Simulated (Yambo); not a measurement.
System: antifluorite-type Be₂C, space group Fm-3m, 3 atoms in the primitive cell; cubic a = 4.330 Å. Starting point: PBEsol, PseudoDojo 0.4.1 SR PBEsol standard, no spin polarisation, no spin-orbit coupling, 6×6×6 k mesh, 1197 eV cutoff, fixed occupations (Yambo). Many-body step: HF with cutoff of exchange and Vxc 88 Ry.

In PBEsol the smallest gap over these k points is 1.08 eV, with direct gaps of 4.12 eV at Γ and 5.83 eV at X.

What does HF give?

Answer. Over the k points that were corrected, the smallest gap goes from 1.08 eV in PBEsol (Γ to X) to 7.19 eV in HF (Γ to X), a change of +6.11 eV (+568 %). Counted from the valence top, the lowest empty level moves by +7.01 eV at Γ and +6.11 eV at X: a spread of 0.90 eV on a mean of 6.56 eV, so one scissor shift doesn't describe this level. Only two empty levels a point were corrected, so a higher one could drop under them. The top filled level also moves against the valence top, by −1.86 eV at X.

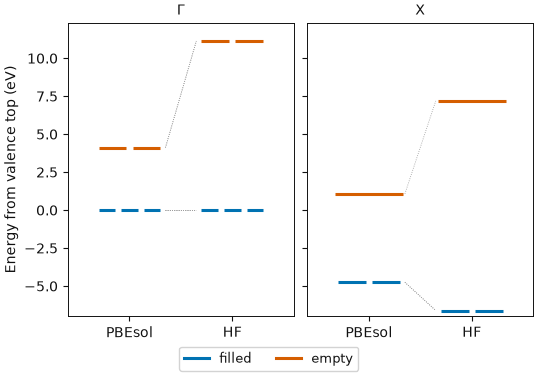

Levels at Γ and X in PBEsol and in HF, each set counted from its own valence top. Only the states that were corrected are drawn, so degenerate partners can be missing.

```csv
k point,PBEsol direct gap (eV),HF direct gap (eV)
Γ,4.12,11.13
X,5.83,13.80
```

Hartree-Fock has no screening and overstates gaps by far. The k mesh is thin for exact exchange.

Cost: the Yambo run behind this (3 atoms in its input) took 6.9 s of wall time on one thread of Intel Xeon Platinum 8259CL (Skylake/Cascade Lake). The host was shared with other jobs, which can slow a run. The ground-state run before it isn't counted.
